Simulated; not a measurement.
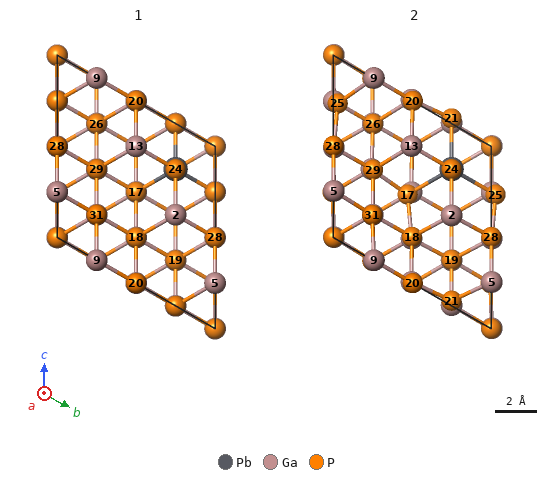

Two geometries of a defect cell of composition Ga$_{15}$P$_{16}$Pb, drawn at one scale. One is the start of a relaxation, the other its converged end. The picture is a ball-and-stick view of the cell of the calculation (origin shifted), seen along the a axis.

These are results of an electronic-structure code, DFT PBE, scalar-relativistic, plane waves, PAW, not measurements. Settings: plane-wave cutoff 420 eV; k-point mesh 2 × 2 × 2; occupations gaussian; smearing width 0.02 eV; mesh shifted by (0.5, 0.5, 0.5); collinear spin; atoms relaxed in a fixed cell; force threshold 0.03 eV/Å; at most 40 steps.

Which geometry has the lower energy?

Structure 2 is the relaxed one. The largest moves, 0.27 Å, are those of P atoms. By element the largest moves are P 0.27 Å, Ga 0.06 Å. Pb stays in place. The cell doesn't change. Near-neighbour distances that change, for instance: P–Pb 2.384 → 2.655 Å, Ga–P 2.384 → 2.354 Å. Bond angles that change, for instance: P–Ga–P 109.5° → 103.5°, Pb–P–Ga 109.5° → 104.1°, Ga–P–Ga 109.5° → 114.3°. The energy falls by 1.422 eV per cell of the calculation in 3 geometry steps. Largest force component: 1.7 eV/Å at the start, 0.0091 eV/Å at the end.

The PBE relaxation behind this (32 atoms in its input) took 62 s (wall time) on 8 threads of Arm Neoverse V2, with a peak memory of 2.5 GiB. Command: `dft run input.yaml --threads 8 --pin off --max-ram 16384MiB --backend cpu --events-out ev --progress --plain --runs-dir out`. The host was shared, so the time is rough. The program was a development build.
